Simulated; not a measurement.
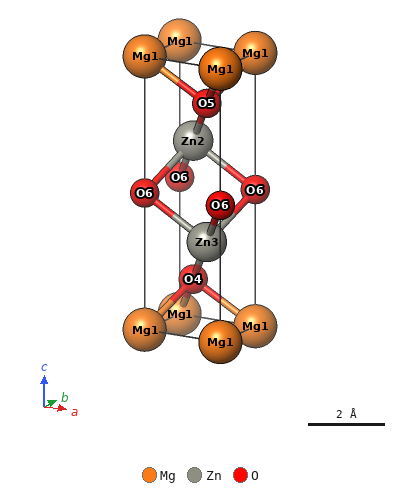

*The structure as given in the input (ball-and-stick view of the cell of the calculation, seen slightly off an axis; atoms are numbered from 1 in the order of the input). An atom can appear more than once, as a periodic image.*

Near neighbours in the periodic cell (some may lie outside the picture): Mg has 6 O at 2.10 Å; Zn has 6 O at 2.13 to 2.14 Å; O has 3 Mg at 2.10 Å and 3 Zn at 2.14 Å; O has 6 Zn at 2.13 Å.

## Run report: MgZn$_{2}$O$_{3}$, band-structure calculation

MgZn$_{2}$O$_{3}$ (P-3m1, 6 atoms in the cell), computed with DFT, LDA, plane waves, PAW, no spin polarisation.

The structure derives from a Materials Project entry. The geometry comes from this level: r2SCAN. Figures and captions count atoms from 1; the log counts them from 0 in places.

Log
```
scf.n_extra_bands = 5 over 26 filled bands (N_el = 52.0): the run solves 31 bands
Engine: dft, x86_64-unknown-linux-gnu
Pseudopotentials: kind: paw
Pseudopotential: Mg, paw, valence charge 10, recommended cutoff 420 eV (normal), Mg.paw
Pseudopotential: Zn, paw, valence charge 12, recommended cutoff 420 eV (normal), Zn.paw
Pseudopotential: O, paw, valence charge 6, recommended cutoff 420 eV (normal), O.paw
Functional definition: SPW92
  exchange = slater_x
  correlation = pw_c
Crystal: 6 atoms, lattice volume = 57.450 Å³
Basis set: ecut = 420 eV, 1057 PW (Γ)
Bands: 31, of which v1, the nominal top of the filled ones, is band 26 counted from 1 (25 counted from 0)
Symmetry: 12 space group operations
Space group: P-3m1 (ITA 164), of the structure as read, at distance tolerance 3.9e-5 Å
k-points: 69 of 576
Non-local potential: Mg, projectors of the file, l = 0: 3, l = 1: 2, l = 2: 1
Non-local potential: Zn, projectors of the file, l = 0: 2, l = 1: 2, l = 2: 3, l = 3: 1
Non-local potential: O, projectors of the file, l = 0: 2, l = 1: 2, l = 2: 1
PAW form: soft (Blöchl's): semilocal exchange-correlation on the pseudo side does not see the compensation charge
PAW frozen core: Mg, regenerated for the run's functional, and the local potential with it (the file was generated under x = pbe(κ = 0.804, μ = 0.2195149727645171), c = pbe(β = 0.06672455060314922))
PAW frozen core: Zn, regenerated for the run's functional, and the local potential with it (the file was generated under x = pbe(κ = 0.804, μ = 0.2195149727645171), c = pbe(β = 0.06672455060314922))
PAW frozen core: O, regenerated for the run's functional, and the local potential with it (the file was generated under x = pbe(κ = 0.804, μ = 0.2195149727645171), c = pbe(β = 0.06672455060314922))
PAW one-centre angular grid: Mg, 110 points (default); XC on 64 Gauss nodes
PAW one-centre angular grid: Zn, 590 points (default); XC on 64 Gauss nodes
PAW one-centre angular grid: O, 110 points (default); XC on 64 Gauss nodes
Initial density: superposition of atomic densities (neutral atoms: chi_scale 0, normalization atom), corrected by the library's trained network
Initial wavefunctions: pseudopotential atomic-orbital guess
Functional: x = slater, c = lda
SCF iter   1: F=—  HF=-10063.589785 eV  |F-HF|=—  |Δ(HF+E_count)|=         —  Δρ=1.91e-2  dr2=1.73e-1  ethr=1.77e-3  ⟨swp⟩=4.9  Hψ=8447  notcnv=0  defer=204
preconditioner: auto → Resta (q_TF=auto, 2.683 Å⁻¹)  ε∞=6.9  [insulator: Δε(μ)=1.765 eV  Ē_g=13.416 eV  n_scr=24 (ndim 8)  ℏωp=32.5 eV  f_vac=0.000  ε∞_Penn≈6.9]
SCF iter   2: F=—  HF=-10063.538058 eV  |F-HF|=—  |Δ(HF+E_count)|=   5.17e-2  Δρ=4.46e-3  dr2=5.77e-3  ethr=3.33e-4  ⟨swp⟩=2.6  Hψ=4186  notcnv=0  defer=207
SCF iter   3: F=—  HF=-10063.536126 eV  |F-HF|=—  |Δ(HF+E_count)|=   1.93e-3  Δρ=2.25e-3  dr2=1.89e-3  ethr=1.11e-5  ⟨swp⟩=2.0  Hψ=3993  notcnv=0  defer=207
SCF iter   4: F=—  HF=-10063.535540 eV  |F-HF|=—  |Δ(HF+E_count)|=   5.85e-4  Δρ=5.61e-4  dr2=1.50e-4  ethr=3.63e-6  ⟨swp⟩=3.0  Hψ=3931  notcnv=0  defer=207
SCF iter   5: F=—  HF=-10063.535499 eV  |F-HF|=—  |Δ(HF+E_count)|=   4.13e-5  Δρ=2.10e-4  dr2=3.56e-5  ethr=2.89e-7  ⟨swp⟩=2.0  Hψ=3493  notcnv=0  defer=90
SCF iter   6: F=—  HF=-10063.535490 eV  |F-HF|=—  |Δ(HF+E_count)|=   8.65e-6  Δρ=9.23e-5  dr2=7.06e-6  ethr=6.85e-8  ⟨swp⟩=2.0  Hψ=3227  notcnv=0  defer=69
SCF iter   7: F=—  HF=-10063.535489 eV  |F-HF|=—  |Δ(HF+E_count)|=   1.01e-6  Δρ=5.13e-5  dr2=1.19e-6  ethr=1.36e-8  ⟨swp⟩=2.0  Hψ=3381  notcnv=0  defer=69
SCF iter   8: F=-10063.535489 eV  HF=-10063.535489 eV  |F-HF|=1.23e-8  |Δ(HF+E_count)|=   6.63e-7  Δρ=9.25e-6  dr2=5.07e-8  ethr=1.92e-10  ⟨swp⟩=11.9  Hψ=17357  notcnv=0
SCF 1 converged in 8 iterations: F = -10063.535489 eV  dr2 = 5.07e-8
  greatest PAW one-centre occupation: 1.000 electrons in one spin orbital (limit 2), on the Mg atom at site 0 (counted from 0), in its partial waves of l = 1
```

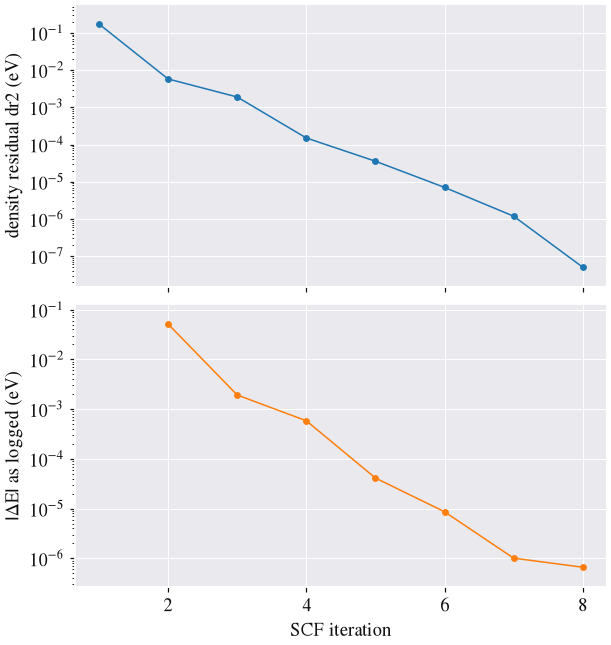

*Convergence of the self-consistent field: density residual dr2 and size of the energy change against the SCF iteration.*

The residual falls at every step.

```
NSCF: frozen V_eff on 6 k-points
SCF converged after 8 iterations
Free energy (F): -10063.535489 eV
Harris-Foulkes:  -10063.535489 eV  (|F-HF|=1.23e-8)
Internal energy: -10063.535489 eV  (E = F + TS)
E sigma→0 (E₀):  -10063.535489 eV
Fermi energy:    9.214453 eV
--- Per-component energies (eV) ---
  E_band       = -145.396369
  E_kinetic    = 866.407223
  E_local      = -5025.737885  (includes V_loc(G=0)·N_el)
  E_nonlocal   = 1493.403556
  E_hartree    = 1950.676668
  E_xc         = -517.834717
  E_vxc        = -425.248346  (∫ρ·V_xc dr)
  E_paw        = -4237.324486  (= ΣΔE_a)
  E_vpaw       = -955.580176  (= ΣTr[D̂ρ^β])
  E_aug_tail   = 0.006831  (compensation charges beyond the density's cutoff)
  E_ewald      = -4596.688204
  E_core_change = 3.555526  (= ΣΔE_core)
  E_smearing   = -0.000000  (= −TS)
  E_closure    = -0.000000  (closes the sum)
  Σ components = -10063.535489   (vs F -10063.535489, Δ=0.00e0)
--- Forces (eV/Å), atoms counted from 1 ---
  atom   1  Mg    -0.00000000     0.00000000     0.00000000
  atom   2  Zn    -0.00000000     0.00000000     0.01721922
  atom   3  Zn     0.00000000     0.00000000    -0.01721922
  atom   4  O     -0.00000000    -0.00000000     0.09034401
  atom   5  O      0.00000000     0.00000000    -0.09034401
  atom   6  O      0.00000000     0.00000000     0.00000000
  max |Σ_I F_I| component: 8.96e-18 eV/Å
--- Stress (GPa, compression-positive) ---
       -6.497181       0.000000       0.000000
        0.000000      -6.497181      -0.000000
        0.000000       0.000000      -6.973204
  P = ⅓ Tr σ = -6.6559 GPa (-66.559 kbar)
--- Band table (eV; the first three rows and the last of 69) ---
  k-point 0: bands = ["-63.0156", "-30.4671", "-30.4254", "-30.4254", "-8.8353", "-7.8538", "-7.7090", "2.7830", "3.6336", "3.7685", "3.7685", "4.2929", "4.2929", "4.6028", "4.6028", "4.7921", "4.7921", "5.2926", "5.7043", "8.1925", "8.1925", "8.2033", "8.2939", "8.2939", "9.2145", "9.2145", "11.1385", "14.7761", "14.9003", "19.6462", "20.4831"]
  k-point 1: bands = ["-63.0156", "-30.4671", "-30.4254", "-30.4254", "-8.7585", "-8.1590", "-7.4712", "2.4878", "3.7614", "3.7614", "3.9728", "4.3025", "4.3025", "4.6054", "4.6054", "4.7911", "4.7911", "5.3610", "5.8797", "7.6219", "8.0214", "8.0214", "8.5055", "8.5055", "9.1685", "9.1685", "11.7145", "14.1041", "15.1859", "19.5960", "21.0361"]
  k-point 2: bands = ["-63.0156", "-30.4671", "-30.4254", "-30.4254", "-8.6050", "-8.4190", "-7.3552", "2.2935", "3.7547", "3.7547", "4.1889", "4.3118", "4.3118", "4.6082", "4.6082", "4.7899", "4.7899", "5.4120", "6.5559", "6.6476", "7.9392", "7.9392", "8.6440", "8.6440", "9.1080", "9.1080", "12.4776", "13.3948", "15.2590", "19.5839", "21.9669"]
  k-point 68: bands = ["-63.0094", "-30.4677", "-30.4677", "-30.4533", "-7.3423", "-7.1163", "-7.1163", "3.2122", "3.2122", "3.5627", "3.7960", "3.7985", "4.1770", "4.1770", "4.6226", "4.6226", "4.9705", "5.3353", "5.3353", "5.9339", "6.3185", "6.3185", "7.1191", "7.8099", "7.8099", "8.3323", "16.6412", "16.6412", "18.0821", "18.4628", "18.4628"]
```

File bands.tsv
```
# k_distance	band_0	band_1	band_2	band_3	band_4	band_5	band_6	band_7	band_8	band_9	band_10	band_11	band_12	band_13	band_14	band_15	band_16	band_17	band_18	band_19	band_20	band_21	band_22	band_23	band_24	band_25	band_26	band_27	band_28	band_29	band_30
# fermi_ev = 9.214453
# lock_threshold_ev = 1e-6
# [0, 0, 0] at k_distance = 0.000000
# [0.5, 0, 0] at k_distance = 1.206904
# [0.3333333333, 0.3333333333, 0] at k_distance = 1.903710
# [0, 0, 0.5] at k_distance = 3.361518
# [0.5, 0, 0.5] at k_distance = 4.568422
# [0.3333333333, 0.3333333333, 0.5] at k_distance = 5.265228
# levels_relative_to = fermi_ev
# free_energy_ev = -10063.535489
# largest_residual_norms_ev = 8.108e-4 5.337e-4 4.362e-4 5.773e-4 1.915e-3 1.509e-3 2.577e-3 6.854e-4 8.454e-4 6.894e-4 9.553e-4 8.405e-4 8.378e-4 5.568e-4 7.975e-4 4.273e-4 7.398e-4 8.945e-4 1.089e-3 7.041e-4 9.732e-4 9.240e-4 1.074e-3 1.803e-3 9.860e-4 8.866e-4 1.070e-3 7.642e-4 1.080e-3 1.722e-3 1.891e-3
0.000000	-72.230073	-39.681567	-39.639843	-39.639843	-18.049789	-17.068272	-16.923417	-6.431430	-5.580878	-5.446000	-5.446000	-4.921580	-4.921580	-4.611682	-4.611682	-4.422324	-4.422324	-3.921858	-3.510117	-1.021935	-1.021935	-1.011182	-0.920516	-0.920516	0.000000	0.000000	1.924001	5.561653	5.685862	10.431702	11.268680
1.206904	-72.224538	-39.701293	-39.669177	-39.653676	-16.676217	-16.506032	-16.368380	-6.749453	-5.938237	-5.643501	-5.463639	-5.251963	-5.019605	-4.785617	-4.434827	-4.402587	-4.284942	-4.235978	-3.841787	-3.465077	-2.459074	-2.439832	-1.658150	-1.185378	-0.737704	-0.330661	5.174532	6.942355	7.357025	8.987090	10.083407
1.903710	-72.223846	-39.682119	-39.682119	-39.667744	-16.556817	-16.330929	-16.330929	-5.968296	-5.968296	-5.672449	-5.463717	-5.327739	-5.003828	-5.003828	-4.616426	-4.616426	-4.264622	-3.797871	-3.797871	-3.274510	-3.274510	-2.984623	-2.669240	-1.075166	-1.075166	-0.546803	7.262106	7.262106	8.514412	9.293605	9.293605
3.361518	-72.230075	-39.681568	-39.639843	-39.639843	-17.819461	-17.633453	-16.569637	-6.920987	-5.459776	-5.459776	-5.025559	-4.902671	-4.902671	-4.606296	-4.606296	-4.424513	-4.424513	-3.802462	-2.658521	-2.566859	-1.275216	-1.275216	-0.570451	-0.570451	-0.106497	-0.106497	3.263109	4.180354	6.044510	10.369406	12.752448
4.568422	-72.224537	-39.701293	-39.669177	-39.653675	-16.677382	-16.494358	-16.378865	-6.950917	-5.668558	-5.668393	-5.446054	-5.290859	-4.830075	-4.826304	-4.423984	-4.340988	-4.284984	-4.235897	-3.662396	-3.475939	-2.937866	-2.242795	-2.149971	-1.543911	-0.154108	-0.116055	5.619375	6.012820	7.248537	9.467661	10.398131
5.265228	-72.223846	-39.682119	-39.682119	-39.667744	-16.556714	-16.330776	-16.330776	-6.002212	-6.002212	-5.651753	-5.418441	-5.415955	-5.037422	-5.037422	-4.591847	-4.591847	-4.243939	-3.879105	-3.879105	-3.280590	-2.895921	-2.895921	-2.095322	-1.404531	-1.404531	-0.882191	7.426725	7.426725	8.867694	9.248329	9.248329
```

File rho_z.tsv
```
# z_ang	rho[e/angstrom^3]
# format = dft-planar-average/11
# lattice	3.005706199	0.000000000	0.000000000
# lattice	-1.502853100	2.603017925	0.000000000
# lattice	0.000000000	0.000000000	7.342905598
# sites	6
# site	12	0.000000000	0.000000000	0.000000000
# site	30	0.000000000	1.735345283	4.907189163
# site	30	1.502853100	0.867672642	2.435716435
# site	8	0.000000000	1.735345283	1.184940545
# site	8	1.502853100	0.867672642	6.157965053
# site	8	0.000000000	0.000000000	3.671452799
0.000000	1.732171e0
0.146858	1.491623e0
0.293716	9.717040e-1
0.440574	5.516462e-1
0.587432	4.193330e-1
0.734291	5.153324e-1
0.881149	7.045921e-1
1.028007	8.724705e-1
1.174865	9.445776e-1
1.321723	8.969224e-1
1.468581	7.542661e-1
1.615439	5.878309e-1
1.762297	4.858738e-1
1.909155	5.148859e-1
2.056014	7.685891e-1
2.202872	1.330774e0
2.349730	1.940316e0
2.496588	2.003888e0
2.643446	1.448367e0
2.790304	8.460158e-1
2.937162	5.438770e-1
3.084020	4.892301e-1
3.230878	5.787205e-1
3.377737	7.409313e-1
3.524595	8.878424e-1
3.671453	9.451877e-1
3.818311	8.878424e-1
3.965169	7.409313e-1
4.112027	5.787205e-1
4.258885	4.892301e-1
4.405743	5.438770e-1
4.552601	8.460158e-1
4.699460	1.448367e0
4.846318	2.003888e0
4.993176	1.940316e0
5.140034	1.330774e0
5.286892	7.685891e-1
5.433750	5.148859e-1
5.580608	4.858738e-1
5.727466	5.878309e-1
5.874324	7.542661e-1
6.021183	8.969224e-1
6.168041	9.445776e-1
6.314899	8.724705e-1
6.461757	7.045921e-1
6.608615	5.153324e-1
6.755473	4.193330e-1
6.902331	5.516462e-1
7.049189	9.717040e-1
7.196047	1.491623e0
```

File v_z.tsv
```
# z_ang	v_es[eV]	v_tot[eV]
# format = dft-planar-average/11
# xc	lda
# density_cutoff_ev	1680
# datasets	Mg=:simpson_from_first_knot:soft:shift=-2528677	Zn=:simpson_from_first_knot:soft:shift=-1931363	O=:simpson_from_first_knot:soft:shift=-566719
# lattice	3.005706199	0.000000000	0.000000000
# lattice	-1.502853100	2.603017925	0.000000000
# lattice	0.000000000	0.000000000	7.342905598
# sites	6
# site	12	0.000000000	0.000000000	0.000000000
# site	30	0.000000000	1.735345283	4.907189163
# site	30	1.502853100	0.867672642	2.435716435
# site	8	0.000000000	1.735345283	1.184940545
# site	8	1.502853100	0.867672642	6.157965053
# site	8	0.000000000	0.000000000	3.671452799
0.000000	-1.670580e0	-1.188521e1
0.146858	-8.115801e-1	-1.105881e1
0.293716	1.428953e0	-8.924420e0
0.440574	4.268866e0	-6.288525e0
0.587432	5.911410e0	-4.980360e0
0.734291	5.969537e0	-5.377989e0
0.881149	5.390907e0	-6.451142e0
1.028007	4.682340e0	-7.569487e0
1.174865	4.444013e0	-8.032178e0
1.321723	4.882507e0	-7.603708e0
1.468581	5.778397e0	-6.552001e0
1.615439	6.172254e0	-5.934842e0
1.762297	6.025018e0	-5.969727e0
1.909155	5.071804e0	-7.073860e0
2.056014	3.227855e0	-9.276410e0
2.202872	1.652063e0	-1.122411e1
2.349730	7.519570e-1	-1.235085e1
2.496588	6.734237e-1	-1.245132e1
2.643446	1.430063e0	-1.150944e1
2.790304	2.891693e0	-9.701034e0
2.937162	4.716643e0	-7.509816e0
3.084020	5.755434e0	-6.279767e0
3.230878	6.006148e0	-6.101354e0
3.377737	5.817310e0	-6.509652e0
3.524595	5.081698e0	-7.438166e0
3.671453	4.714914e0	-7.880045e0
3.818311	5.081698e0	-7.438166e0
3.965169	5.817310e0	-6.509652e0
4.112027	6.006148e0	-6.101354e0
4.258885	5.755434e0	-6.279767e0
4.405743	4.716643e0	-7.509816e0
4.552601	2.891693e0	-9.701034e0
4.699460	1.430063e0	-1.150944e1
4.846318	6.734237e-1	-1.245132e1
4.993176	7.519570e-1	-1.235085e1
5.140034	1.652063e0	-1.122411e1
5.286892	3.227855e0	-9.276410e0
5.433750	5.071804e0	-7.073860e0
5.580608	6.025018e0	-5.969727e0
5.727466	6.172254e0	-5.934842e0
5.874324	5.778397e0	-6.552001e0
6.021183	4.882507e0	-7.603708e0
6.168041	4.444013e0	-8.032178e0
6.314899	4.682340e0	-7.569487e0
6.461757	5.390907e0	-6.451142e0
6.608615	5.969537e0	-5.377989e0
6.755473	5.911410e0	-4.980360e0
6.902331	4.268866e0	-6.288525e0
7.049189	1.428953e0	-8.924420e0
7.196047	-8.115801e-1	-1.105881e1
```

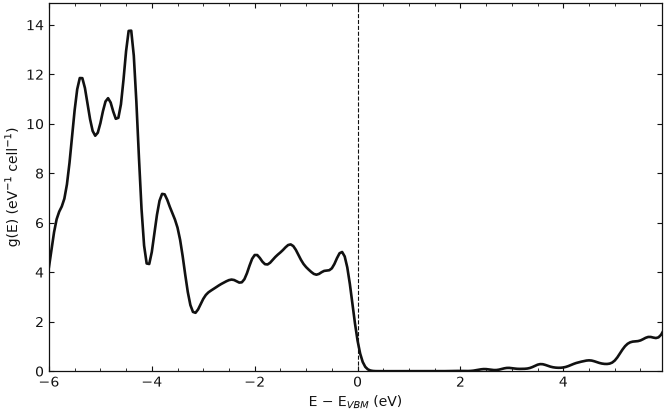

*Density of states (the curve is built from the levels of the k mesh with Gaussians 0.3 eV wide, which also blur the band edges), with energies from the valence-band top.*

There is a gap of 1.92 eV on the k-point mesh. Small ripples come from the finite k-point mesh.

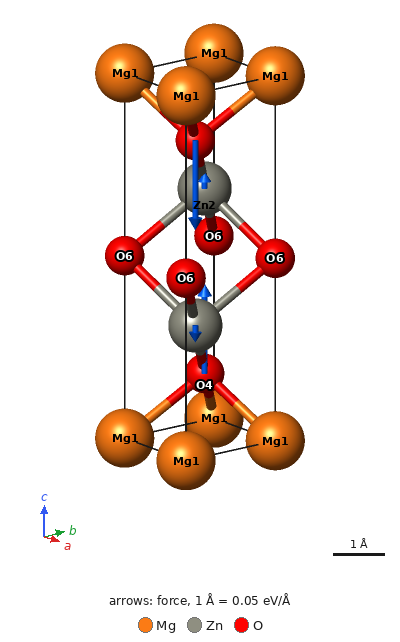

*Forces on the atoms as blue arrows (ball-and-stick view of the cell of the calculation, seen slightly off an axis; atoms are numbered from 1 in the order of the input).*

The largest act on O4, O5 (0.09 eV/Å). The geometry is not a stationary point of this energy.

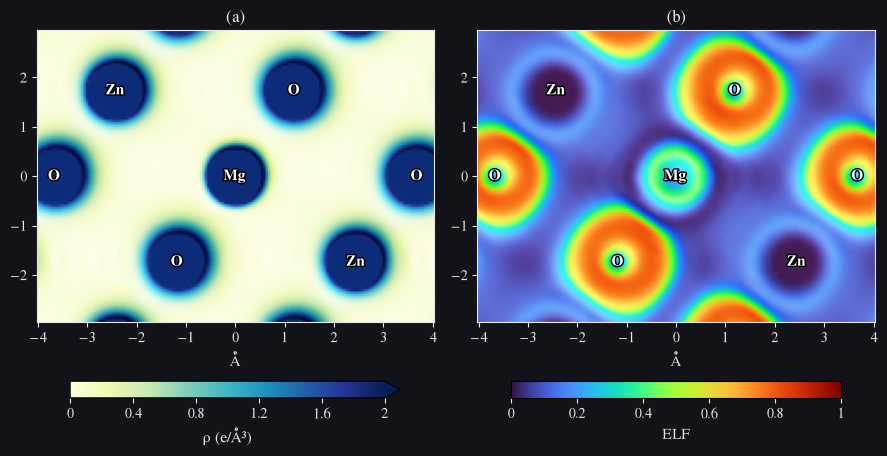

*(a) valence electron density; (b) electron localisation function on the (110) plane of the conventional cell.*

Atoms in the plane: Mg, Zn and O. Mg–O (2.10 Å): the density is about 0.34 e/Å³ at the midpoint; the ELF is about 0.30 at the midpoint, which marks two separate closed shells. Zn–O (2.13 Å): ρ at the midpoint is about 0.43 e/Å³; the ELF is about 0.20 at the midpoint. Away from the nuclei the density in this plane falls to 0.05 e/Å³ at its lowest. The fields are those of the smooth PAW valence density.

The run was set up as follows.

The input
```yaml
crystal:
  lattice:
    - [3.0057061992, 0.0, 0.0]
    - [-1.5028530996, 2.6030179248, 0.0]
    - [0.0, 0.0, 7.3429055976]
  atoms:
    - { symbol: Mg, position: [0.0, 0.0, 0.0] }
    - { symbol: Zn, position: [0.3333333333, 0.6666666667, 0.668289834] }
    - { symbol: Zn, position: [0.6666666667, 0.3333333333, 0.331710166] }
    - { symbol: O, position: [0.3333333333, 0.6666666667, 0.1613721611] }
    - { symbol: O, position: [0.6666666667, 0.3333333333, 0.8386278389] }
    - { symbol: O, position: [0.0, 0.0, 0.5] }
kpoints:
  mp_grid: { grid: [12, 12, 4] }
  band_path:
    path:
      - [0.0, 0.0, 0.0]
      - [0.5, 0.0, 0.0]
      - [0.3333333333, 0.3333333333, 0.0]
      - [0.0, 0.0, 0.5]
      - [0.5, 0.0, 0.5]
      - [0.3333333333, 0.3333333333, 0.5]
    npoints: 1
hamiltonian:
  xc: lda
scf:
  occupations: { method: fixed }
  n_extra_bands: 5
output:
  forces: true
  stress: true
  eigenvalues: true
  write_density: true
  write_potential: true
  elf: true
  volumetric_format: npy
```

Run as:
```bash
dft run input.yaml --threads 4 --pin off --max-ram 5529MiB --backend cpu --events-out ev --progress --plain --runs-dir out
```

Results in brief

```csv
quantity,value
outcome,converged
space group (tolerance 0.01 Å),P-3m1 (164)
electrons treated,52
free energy,−10063.5355 eV
Fermi energy,9.214 eV
gap on the k-point mesh,1.92 eV
pressure,−6.66 GPa
largest force (length of the vector),0.090 eV/Å
hardware,"4 threads of Intel Xeon (Granite Rapids), 32 GiB of memory available, shared host"
wall time,1.5 s (CPU time 5.1 s)
peak memory,0.45 GiB
```

Notes

The cell is under a tension of 6.7 GPa at this level, so it is not at its volume of zero pressure.
